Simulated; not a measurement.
## Electronic structure of W₂C in real space

The calculation's input:

```
crystal:
  lattice:
    - [3.07004564, 0.0, 0.0]
    - [-1.53502282, 2.65873752, 0.0]
    - [0.0, 0.0, 4.67842817]
  atoms:
    - { symbol: W, position: [0.33333333, 0.66666667, 0.74633098] }
    - { symbol: W, position: [0.66666667, 0.33333333, 0.25366902] }
    - { symbol: C, position: [0.0, 0.0, 0.0] }
basis:
  ecutwfc: 420
kpoints:
  mp_grid: { grid: [18, 18, 10] }
hamiltonian:
  xc: pbe
scf:
  occupations: { method: gaussian, width: 0.1 }
output:
  forces: true
  stress: true
  eigenvalues: true
  write_density: true
  write_potential: true
  elf: true
  volumetric_format: npy
relax:
  adjacent_minimum: "off"
  f_tol: 0.01
  max_steps: 80
  cell: { stress_tol: 0.05 }
```

Command:

```sh
dft run input.yaml --threads 1 --pin off --max-ram 2560MiB --backend cpu --events-out ev --progress --plain --runs-dir out
```

Below, planes, directions and counts refer to the conventional cell (a = 3.06 Å, b = 3.06 Å, c = 4.68 Å, α = 90.00°, β = 90.00°, γ = 120.00°).

The fields are those of the run's last geometry, not of the input's.

Space group P-3m1; a structure taken from a database or generated by program, which may or may not match a known phase.

Level of theory: DFT PBE, scalar-relativistic, plane waves, PAW.

The density is the valence pseudo-density of a PAW calculation; it isn't the true density close to the nuclei.

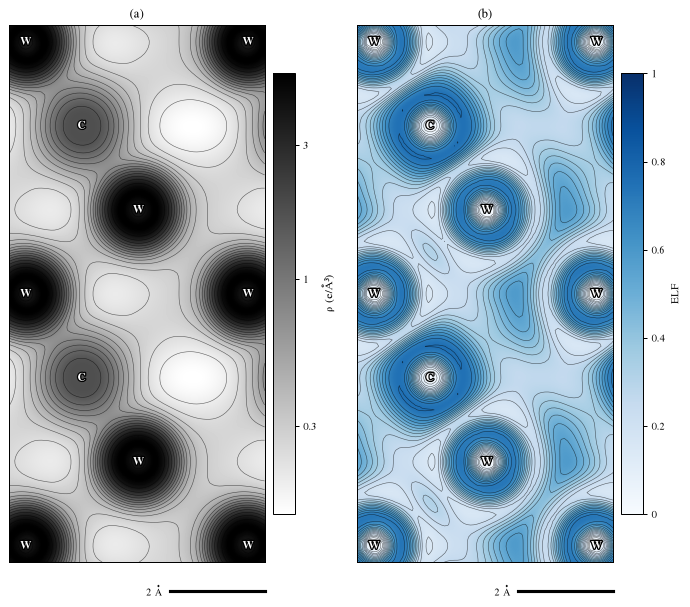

Figure 1. (a) valence charge density (pseudo); (b) ELF on the (110) plane of the conventional cell.

Q: Interpret the plot.

A: The section cuts through W and C sites. W–C (2.13 Å): ρ at the midpoint is about 0.74 e/Å³; the ELF peaks at about 0.75 in the valence shell of C, 0.6 Å from its nucleus, and is about 0.30 at the midpoint. W–W (2.90 Å): ρ is about 0.34 e/Å³ halfway; the ELF is about 0.45 at the midpoint. W–W (2.96 Å): ρ is about 0.33 e/Å³ halfway; the ELF is about 0.30 at the midpoint. Between the atoms the lowest density in this plane is 0.15 e/Å³. The features right at W lie inside the PAW spheres, where the map follows smoothed inner orbitals and isn't to be read closely.

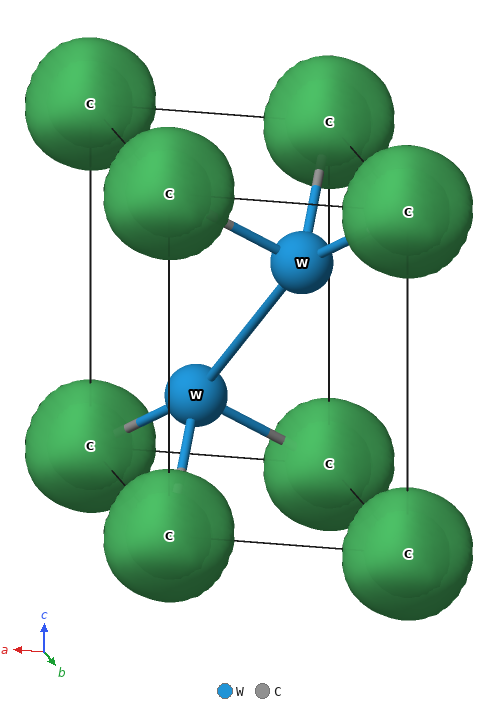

Figure 2. Isosurface of the ELF at 0.7 (green), seen at an oblique angle. Only the valence region is drawn (cores and ρ < 0.01 e/Å³ removed). Sticks mark near contacts.

Q: What do the ELF domains correspond to?

A: The ELF exceeds this value in one region wrapped around C (its valence shell), counted in one cell of 3 atoms. Any copies at cell faces, edges or corners count once.

Q: Does the calculation give a band gap?

A: It is metallic or semimetallic at this level of theory: no gap opens.

Time and hardware: the PBE cell relaxation behind this (3 atoms in its input) took 49 s on one thread of Intel Xeon 6975P-C (Granite Rapids), with a peak memory of 0.56 GiB. The host was shared, so the time is rough. The program was a development build.
